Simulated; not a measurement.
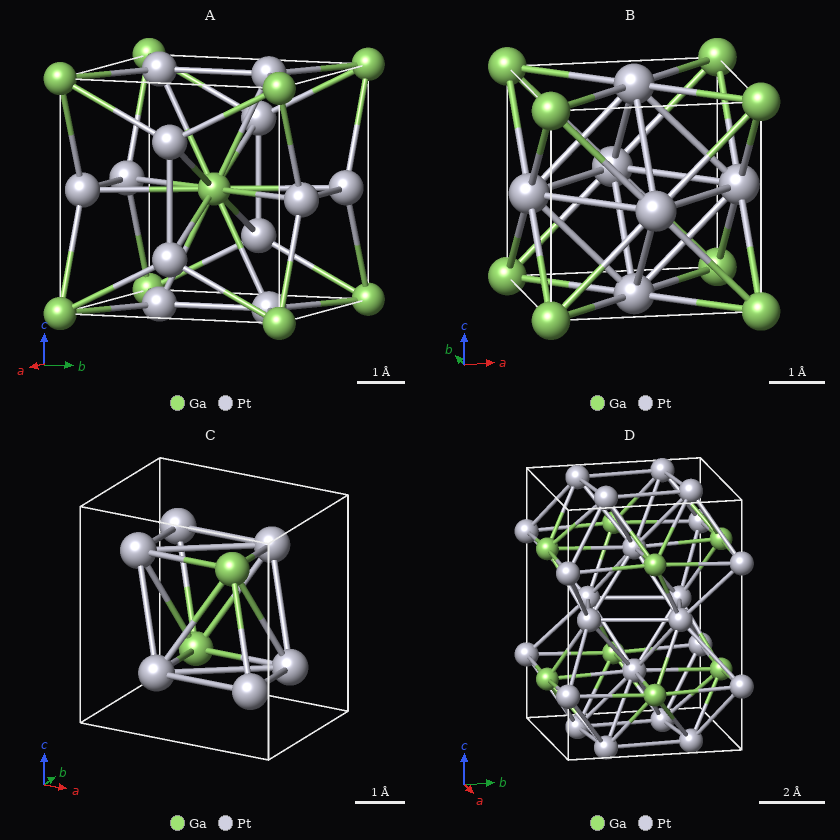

Four structures of GaPt₃, each relaxed to rest (conventional cells in solid outline, small ones repeated, each panel with its own scale). Method: DFT PBE, scalar-relativistic, plane waves, PAW, without spin polarisation.

### Give the type and space group of each panel.

A: Cr₃Si (A15) type, Pm-3n; B: Cu₃Au (L1₂) type, Pm-3m; C: 8 atoms a cell on a primitive hexagonal lattice, P6_3/mmc; D: 16 atoms a cell on a primitive tetragonal lattice, P4/mbm.

### Rank them by energy, lowest first.

D, then B (+15 meV/atom), C (+93 meV/atom) and A (+454 meV/atom), energies at zero smearing.

### Collect the results in a table.

| panel | structure | E − E(lowest) (meV/atom) | volume (Å³/atom) | gap (eV) |
| --- | --- | --- | --- | --- |
| D | P4/mbm | 0 | 15.4 | metal |
| B | Pm-3m | 15 | 15.3 | metal |
| C | P6_3/mmc | 93 | 15.4 | metal |
| A | Pm-3n | 454 | 16.1 | metal |

Some of these may be structure types tried for this composition rather than known phases, and the most stable form need not be among them. Gaps are taken on the k-mesh, the band path or extra points of each run.

Timing: 4 timed runs behind this (PBE cell relaxation; inputs of 4 to 16 atoms) took 23 s to 3.6 min of wall time each, on 1 to 4 threads of Arm Neoverse V2 or Intel Xeon 6975P-C (Granite Rapids). The hosts were shared with other jobs. The program was a development build.
